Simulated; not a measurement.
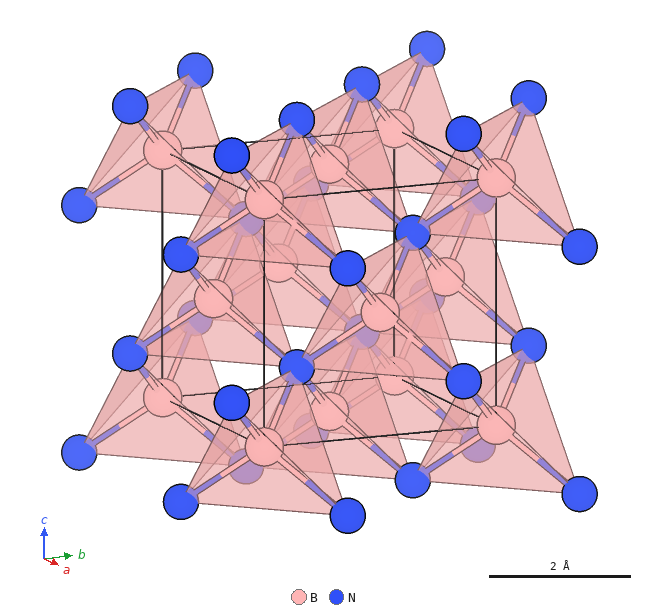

Shown here is a polyhedral view of the crystal, taken slightly off an axis. The edges of the conventional unit cell are marked. Some neighbours outside the box are added.

BN, zinc blende (sphalerite type), space group F-43m (No. 216), a = 3.610 Å, b = 3.610 Å, c = 3.610 Å, α = 90.00°, β = 90.00°, γ = 90.00°. Starting structure: a structure as deposited in the Crystallography Open Database. Earlier steps of the study may have refined or changed the cell and positions. It was run through an electronic-structure code as a DFT input.

This one geometry was computed with an electronic-structure code (DFT, plane waves, PAW) at six levels of theory: r2SCAN, PBE0, dielectric-dependent PBE0 (fraction 1/eps_inf of PBE), PBE, HSE06 and r2SCANh. It was relaxed beforehand with r2SCAN.

> Which level gives the highest pressure at this volume, and what does that say about its equilibrium volume?

Highest: PBE (4.7 GPa), which points to the largest equilibrium volume. Lowest, with the smallest volume: PBE0 (-4.3 GPa) and HSE06 (-4.4 GPa). Levels within 0.5 GPa of each other can't be told apart.

> How does the band gap change with the level of theory?

PBE: a gap of 4.48 eV, indirect; r2SCAN: a gap of 5.00 eV, indirect; r2SCANh: a gap of 5.75 eV, indirect; HSE06: a gap of 5.79 eV, indirect; dielectric-dependent PBE0 (fraction 1/eps_inf of PBE): a gap of 6.28 eV, indirect; PBE0: a gap of 6.56 eV, indirect.

> Collect the results in a table.

| level | cutoff (eV) | k-mesh of the run's cell | gap (eV) | pressure (GPa) |
| --- | --- | --- | --- | --- |
| r2SCAN | 500 | 12×12×12 | 5.00 | 0.0 |
| PBE0 | 420 | 8×8×8 | 6.56 | -4.3 |
| dielectric-dependent PBE0 (fraction 1/eps_inf of PBE) | 420 | 8×8×8 | 6.28 | -3.2 |
| PBE | 420 | 12×12×12 | 4.48 | 4.7 |
| HSE06 | 420 | 8×8×8 | 5.79 | -4.4 |
| r2SCANh | 500 | 8×8×8 | 5.75 | -2.7 |

Gaps are taken on the k-mesh, the band path or extra points of each run.

Run times: 6 timed runs behind this (inputs of 2 atoms) needed 1.6 to 36 s of wall time each (median 33 s), on 2 threads of Arm Neoverse N1. Among them: PBE band structure, 1.6 s; r2SCAN single point, 2.7 s; PBE0 single point, 32 s; HSE06 single point, 34 s; r2SCANh single point, 35 s. Launch command: `dft run input.yaml --threads 2 --pin off --max-ram 2211MiB --backend cpu --events-out ev --progress --plain --runs-dir out`. Each time covers all that its run computed. The hosts were shared, and the program was a development build.
